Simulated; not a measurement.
A periodic structure is given below.

```
Co Sn
1.0
     6.27957    0.00000    0.00000
     0.00000    6.27957    0.00000
     0.00000    0.00000    5.39752
Co Sn
4 8
Direct
  0.00000 0.00000 0.25000
  0.00000 0.00000 0.75000
  0.50000 0.50000 0.75000
  0.50000 0.50000 0.25000
  0.16633 0.66633 0.00000
  0.33367 0.16633 0.00000
  0.33367 0.83367 0.50000
  0.16633 0.33367 0.50000
  0.66633 0.16633 0.50000
  0.83367 0.66633 0.50000
  0.83367 0.33367 0.00000
  0.66633 0.83367 0.00000
```

Say what kind of structure these coordinates give.

Answer. Chemical formula CoSn2. Its lattice is body-centred tetragonal, its space group I4/mcm (No. 140). There are 12 atoms in the cell: 4 Co, 8 Sn. Neighbours within bonding distance: Co 10 and Sn 7.

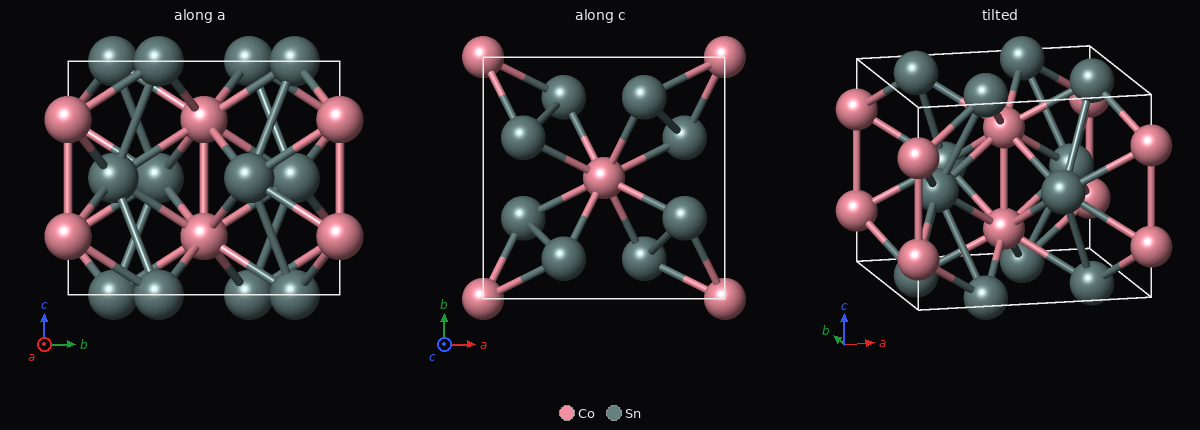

Ball-and-stick representation of a periodic structure, projected along the a axis, along the c axis and slightly off an axis. Lines trace the edges of the conventional unit cell.

Its origin is a structure as deposited in the Crystallography Open Database. The geometry was optimised with the program, DFT PBEsol, scalar-relativistic, plane waves, PAW.

A run of the PBEsol cell relaxation behind this (6 atoms in its input) needed 94 s of wall time on 2 threads of Arm Neoverse V1, with a peak memory of 0.6 GiB. Command: `dft run input.yaml --threads 2 --pin off --max-ram 5120MiB --backend cpu --events-out ev --progress --plain --runs-dir out`. The host was shared, so the time is rough. The program was a development build.
